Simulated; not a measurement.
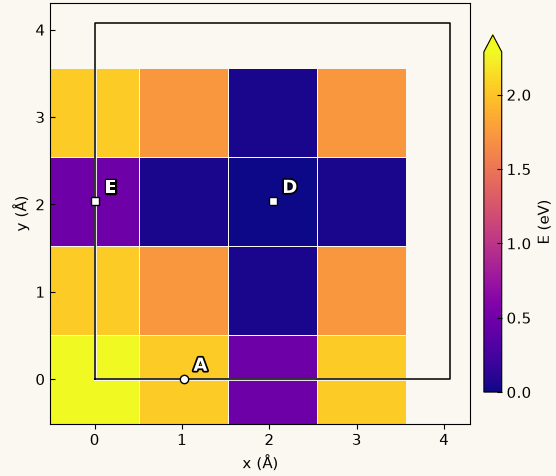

S on a SrCd(100) slab cut from the Pm-3m phase (4 atoms of substrate and one adsorbate in a 1 × 1 cell). 
- One S atom a 1 × 1 cell is placed over a mesh of places on the rigid (1 0 0) surface, and only its height is relaxed.
- Places are given modulo a cell vector. The map is drawn in real space over the plane of the surface.
- Grid: 4 × 4 points.
- Energies are in eV, from the lowest grid point.
- The relaxed height changes by up to 1.0 Å between neighbouring points. With one adsorbate in each 1 × 1 cell, its nearest image is 4.1 Å away, so neighbouring adsorbates interact.
- Theory: DFT PBE, scalar-relativistic, plane waves, PAW.

In the figure: one coloured cell a grid point, the outline of one cell of the plane, one colour for all values above the top of the scale, lettered points.

Rank the lettered points by energy, lowest first.

D (0.00 eV), E (0.47 eV), A (2.04 eV).
